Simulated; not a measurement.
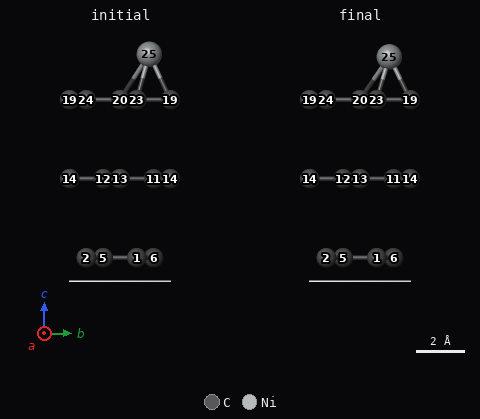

The structure of a slab of composition NiC$_{24}$ (cut from the R-3m phase) before (left) and after (right) a constrained relaxation, at one scale.

A ball-and-stick model of the cell of the calculation, outlined in the plane, without the vacuum, seen along the a axis.

Case: Ni over the place (0/4, 1/4) of the surface cell, its height relaxed. The slab is the (0 0 1) face of C with Ni on it. 24 atoms are held fixed.

These are results of DFT PBE+D3(BJ), scalar-relativistic, plane waves, PAW, not measurements. (plane-wave cutoff 420 eV; k-point mesh 6 × 6 × 1; occupations gaussian; smearing width 0.05 eV; collinear spin; dipole correction; atoms relaxed in a fixed cell; force threshold 0.02 eV/Å; at most 25 steps)

**Describe what moved and what it gained.**

After 3 accepted moves (4 points after the start) the energy has fallen by 62.3 meV per cell of the calculation. Largest force component left free by the constraints: 1 eV/Å at the start, 0.0019 eV/Å at the end. 1 step only repeated the SCF at the same geometry. The Ni atom moves most: 0.11 Å along the normal (−c). C stays in place. The cell stays as it was. Some distances before and after: C–Ni 2.016 → 1.915 Å, C–Ni 2.140 → 2.044 Å, C–Ni 2.469 → 2.387 Å, C–Ni 2.665 → 2.589 Å. Among the angles between lasting bonds that change: C–Ni–C 64.2° → 67.1°. The program noted that the starting moments weren't kept. Cost: 7.2 min on 4 threads of Arm Neoverse V2, on a shared host, peak memory 2.2 GiB.

Limits of the set-up: the periodic images lie only 4.9 Å apart, so the values are limited by the cell's size.
